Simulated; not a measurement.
The structure in question:

```
Zr B
1.0
     4.85019    0.00000    0.00000
     0.00000    4.85019    0.00000
     0.00000    0.00000    4.95945
Zr B
4 4
Direct
  0.00000 0.00000 0.00000
  0.50000 0.00000 0.50000
  0.50000 0.50000 0.00000
  0.00000 0.50000 0.50000
  0.50000 0.00000 0.00000
  0.00000 0.00000 0.50000
  0.00000 0.50000 0.00000
  0.50000 0.50000 0.50000
```

### Work out the structure from the coordinates.

The formula is ZrB. Strictly the space group is I4/mmm (No. 139, within 0.01 Å). It is a distorted form of a face-centred cubic structure, space group Fm-3m (No. 225) within 0.25 Å: rock salt (NaCl type). It has 8 atoms to the cell (4 Zr, 4 B). The coordination shell of Zr holds six B in an octahedral arrangement at 2.43 to 2.48 Å. B sits among six Zr in an octahedral arrangement at 2.43 to 2.48 Å. Some metal-metal contacts may not be counted. The bonds build a three-dimensional framework.

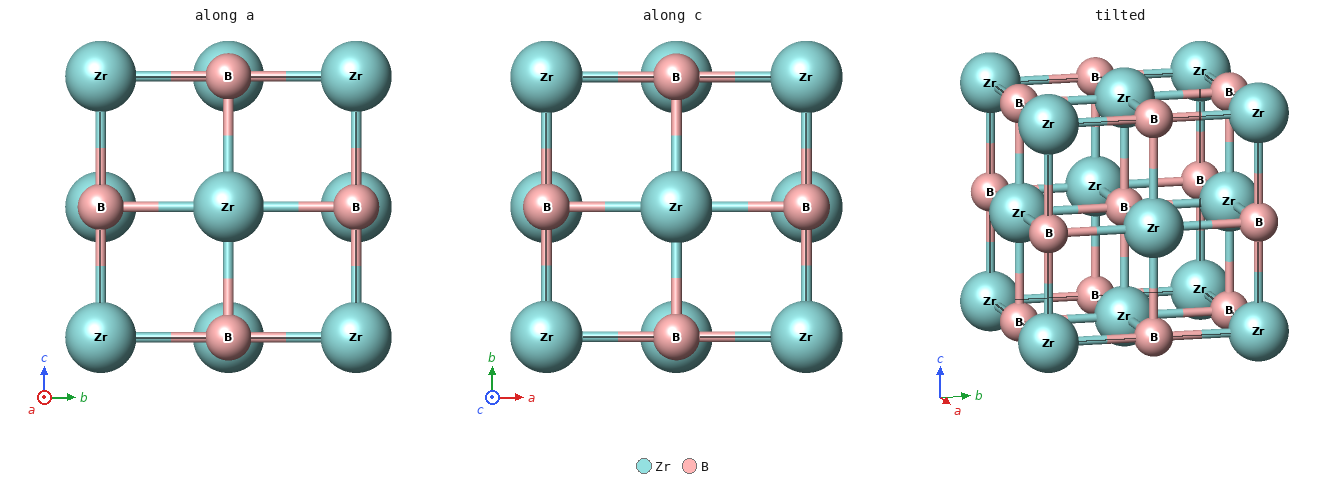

This ball-and-stick model is shown along the a axis, along the c axis and slightly off an axis. The drawn cell (a repeat of the simulation cell) is outlined; an atom on or near a face, edge or corner is repeated at each equivalent position.

The model was built from a structure based on an entry of the Crystallography Open Database. It was relaxed with DFT PBEsol, scalar-relativistic, plane waves, PAW under a constraint or pressure on the cell, so some stress remains.

Cost: the PBEsol cell relaxation behind this (4 atoms in its input) took 66 s on one thread of Arm Neoverse V2, with a peak memory of 0.57 GiB. The command was `dft run input.yaml --threads 1 --pin off --max-ram 2560MiB --backend cpu --events-out ev --progress --plain --runs-dir out`. The host was shared, and the program was a development build.
